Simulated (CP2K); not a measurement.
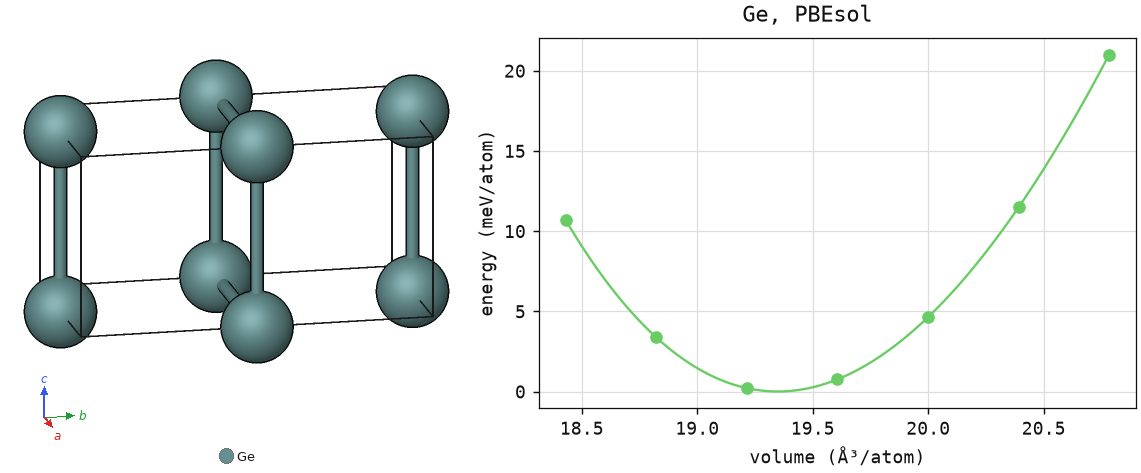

Plotted: energy against volume for Ge, space group Cmmm (No. 65). The conventional cell is drawn beside the plot.

The given structure:
```
CELL_PARAMETERS angstrom
2.95207 0.00000 0.00000
-1.62959 2.46153 0.00000
0.00000 0.00000 2.69823
ATOMIC_POSITIONS crystal
Ge 0.50000 0.50000 0.00000
```

Method: DFT in Gaussian orbitals with a plane-wave density, no spin polarisation; energies at scaled volumes of the given cell, shape and fractions fixed, counted from the fit's minimum, third-order Birch-Murnaghan fit (CP2K 2026.2). Level: PBEsol.

k mesh 11×11×10; occupations Fermi–Dirac; smearing width 0.05 eV; potentials GTH PBE with UZH TZVP basis; density cutoff 6123 eV; program settings ngrids 5, basis sets Ge TZVP-MOLOPT-PBE-GTH-q4, cutoff ry 450 Ry, rel cutoff ry 60 Ry.

From this curve and the settings, what does the calculation give for the pressure at the same points?

The pressure falls from 3.90 GPa at volume 18.43 Å³/atom to −4.39 GPa at 20.78 Å³/atom, and changes sign near 19.35 Å³/atom.

| volume (Å³/atom) | pressure (GPa) |
| --- | --- |
| 18.43 | 3.90 |
| 18.82 | 2.11 |
| 19.21 | 0.51 |
| 19.61 | −0.93 |
| 20.00 | −2.21 |
| 20.39 | −3.37 |
| 20.78 | −4.39 |

Keep in mind: the atomic fractions, and in a volume scan the shape, are frozen while scaling, which makes layered, chain and framework solids too stiff.

Time and hardware: the PBEsol equation of state behind this took 86 s on one thread of Arm Neoverse V2. The host was shared with other jobs.
